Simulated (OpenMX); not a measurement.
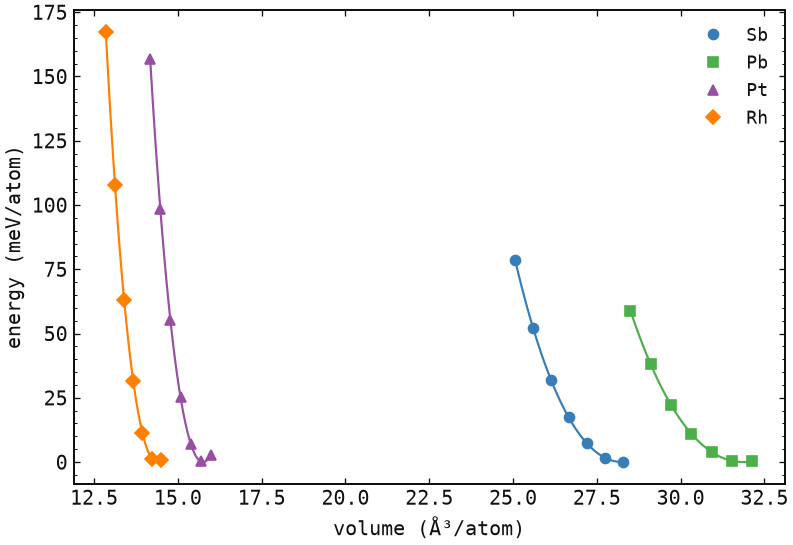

Plotted: energy against volume, with one curve for each element, for Pb, Pt, Rh and Sb (all in space group Fm-3m (No. 225)).

Computed with OpenMX 3.8.5: DFT in numerical atomic orbitals with pseudopotentials, no spin polarisation; energies at scaled volumes of the given cell, shape and fractions fixed, counted from the fit's minimum, third-order Birch-Murnaghan fit. Level: PBE.

occupations Fermi–Dirac; smearing width 0.05 eV; potentials OpenMX 2013 PBE set.

Settings that differ: Sb: k mesh 11×11×11; Pb: k mesh 9×9×9; Pt: k mesh 13×13×13; Rh: k mesh 13×13×13.

The numbers behind the figure:

Sb:
| volume (Å³/atom) | energy (meV/atom) |
| --- | --- |
| 25.07 | 78.41 |
| 25.60 | 52.05 |
| 26.13 | 31.91 |
| 26.67 | 17.44 |
| 27.20 | 7.33 |
| 27.73 | 1.61 |
| 28.27 | 0.07 |

Pb:
| volume (Å³/atom) | energy (meV/atom) |
| --- | --- |
| 28.50 | 58.85 |
| 29.11 | 37.99 |
| 29.72 | 22.19 |
| 30.32 | 10.93 |
| 30.93 | 3.93 |
| 31.54 | 0.44 |
| 32.14 | 0.33 |

Pt:
| volume (Å³/atom) | energy (meV/atom) |
| --- | --- |
| 14.18 | 157 |
| 14.48 | 98 |
| 14.78 | 55 |
| 15.08 | 25 |
| 15.38 | 7 |
| 15.68 | 0 |
| 15.98 | 3 |

Rh:
| volume (Å³/atom) | energy (meV/atom) |
| --- | --- |
| 12.85 | 167 |
| 13.12 | 108 |
| 13.40 | 63 |
| 13.67 | 31 |
| 13.94 | 11 |
| 14.22 | 1 |
| 14.49 | 1 |

Note: few d functions beyond semicore (Sb); the fit and the printed pressures may not fully agree, or the minimum may lie near the end of the range (Sb); spin-orbit coupling left out, heavy elements (Pb, Pt).

Time and hardware: 28 of the runs behind this (PBE single point) took 23 s to 2.2 min of wall time each (median 82 s), on one thread of Arm Neoverse V1 or Arm Neoverse V2. Launch command of the longest: `openmx Pt.dat -nt 1 > Pt.std`. The hosts were shared, so the times are rough.
